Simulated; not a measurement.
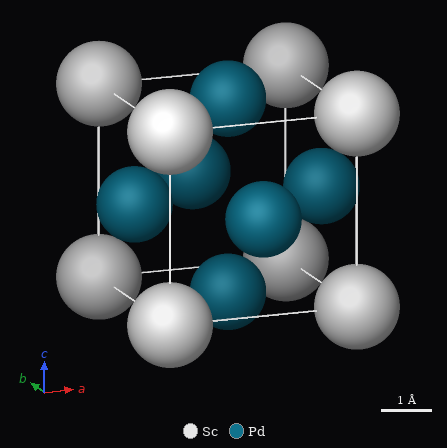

View slightly off an axis, drawn as a spheres-only model. The lines enclose the conventional unit cell; boundary atoms appear with their images.

What is the formula unit?

ScPd3. The cell holds 1 Sc, 3 Pd, counting shared atoms by their share.

What kind of lattice is this?

Primitive cubic.

Give the space group.

Pm-3m (No. 221), with Sc on 1a and Pd on 3c.

Name the structure type.

Cu₃Au (L1₂) type.

Origin of the cell: a structure as deposited in the Crystallography Open Database. The structure drawn was relaxed with DFT PBE, scalar-relativistic, plane waves, PAW.

Cost: a run of the PBE cell relaxation behind this (4 atoms in its input) took 42 s of wall time on one thread (processor not recorded). The program was a development build.
